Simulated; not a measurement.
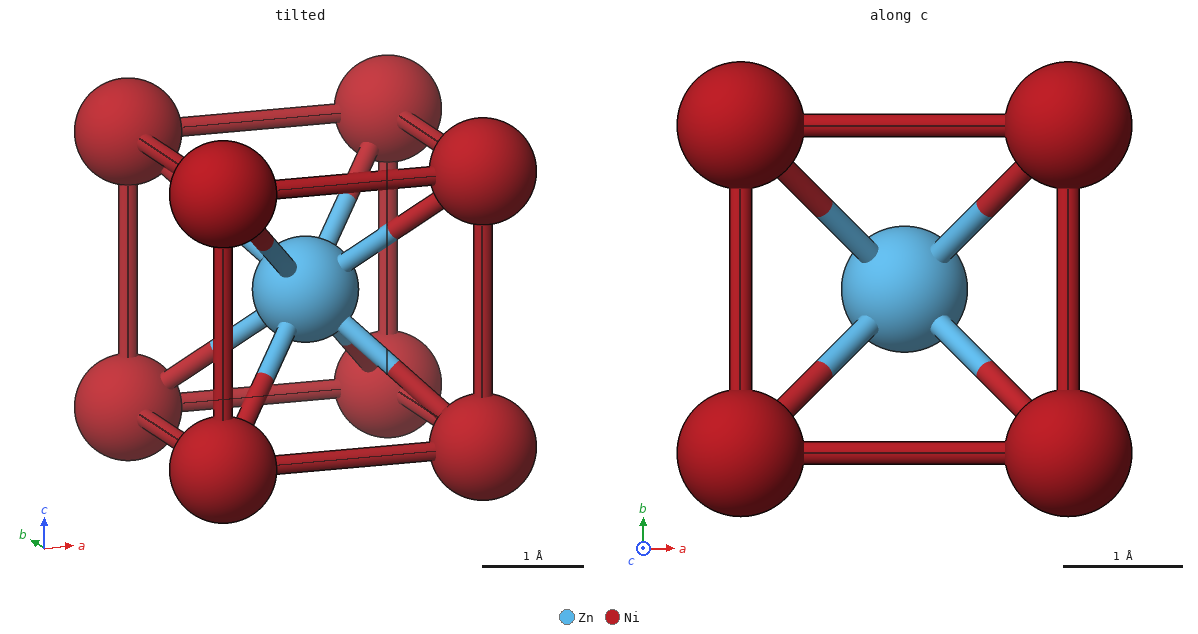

The image is a ball-and-stick drawing of a crystal, viewed slightly off an axis and along the c axis. The frame is the unit cell; atoms at its boundary are shown with their periodic copies.

ZnNi, a = 2.76 Å, b = 2.76 Å, c = 2.84 Å, α = 90.00°, β = 90.00°, γ = 90.00°.

Level of theory and settings: unnamed code, DFT PBEsol, scalar-relativistic, plane waves, PAW, wavefunction cutoff 420 eV, the zone sampled with 16×16×16 points, Gaussian smearing of 0.15 eV, collinear spins.

What is the band gap, if any?

No gap: in this calculation bands cross the Fermi level.

What is the computed pressure?

The computed pressure is 11.6 GPa (compressed: it would expand). The stress isn't hydrostatic: its largest component is 12.3 GPa in size.

It derives from a structure as deposited in the Crystallography Open Database. The cell was then strained or its atoms displaced on purpose. It was the input of a calculation with the program.

At this level of theory the run's own cell isn't at rest (compressed, at 12 GPa), so its distances can differ from those at equilibrium, the more so the softer the solid.

Cost: the PBEsol single point behind this (2 atoms in its input) took 33 s (wall time) on one thread of Arm Neoverse V2, with a peak memory of 0.55 GiB. Launch command: `dft run input.yaml --threads 1 --pin off --max-ram 2560MiB --backend cpu --events-out ev --progress --plain --runs-dir out`. The host was shared, and the program was a development build.
